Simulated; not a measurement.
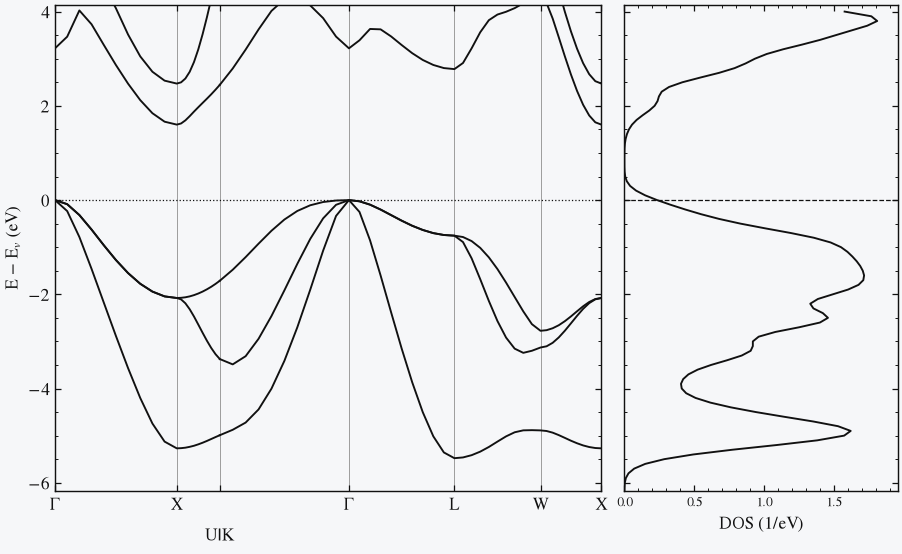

Band structure and density of states. Energies are counted from the top of the valence band. The DOS curve is built from the levels of the k mesh with Gaussians 0.55 eV wide, which also blur the band edges; ripples of that width can come from the mesh.

Question: Which Bravais lattice do the labels of the path belong to?

Answer: A face-centred cubic lattice: the path Γ–X–U|K–Γ–L–W–X runs through the special points of its Brillouin zone.

System: zincblende AlP, space group F-43m, 2 atoms in the primitive cell, relaxed with r2SCAN.

```cif
data_structure
_symmetry_space_group_name_H-M 'F-43m'
_symmetry_Int_Tables_number 216
_cell_length_a 5.4785
_cell_length_b 5.4785
_cell_length_c 5.4785
_cell_angle_alpha 90.000
_cell_angle_beta 90.000
_cell_angle_gamma 90.000
_cell_volume 164.43
loop_
_atom_site_label
_atom_site_type_symbol
_atom_site_symmetry_multiplicity
_atom_site_Wyckoff_symbol
_atom_site_fract_x
_atom_site_fract_y
_atom_site_fract_z
_atom_site_occupancy
Al1 Al 4 a 0.00000 0.00000 0.00000 1
P1 P 4 d 0.25000 0.25000 0.75000 1
```

Method: PBE, built-in PAW set, no spin polarisation, no spin-orbit coupling, 8×8×8 k mesh, 420 eV cutoff, Fermi-Dirac smearing of 0.02 eV.

Question: What does the band structure say about the gap?

Answer: A semiconductor. The gap along this path is 1.60 eV and indirect, from the valence-band top at Γ to the conduction-band bottom at X; the smallest direct gap is 3.22 eV, at Γ.

Question: What are the direct gaps at L, X and Γ?

Answer: The direct gaps are 3.54 eV at L, 3.68 eV at X and 3.22 eV at Γ.

Question: How many bands meet at the valence-band top?

Answer: Three bands meet at the valence-band top at Γ: it is triply degenerate (spin aside).

LDA, GGA and most meta-GGA functionals understate gaps.

The PBE band structure behind this (2 atoms in its input) took 2 s on 2 threads (processor not recorded). Launch command: `dft run input.yaml --threads 2 --pin off --max-ram 2211MiB --backend cpu --events-out ev --progress --plain --runs-dir out`. The program was a development build.
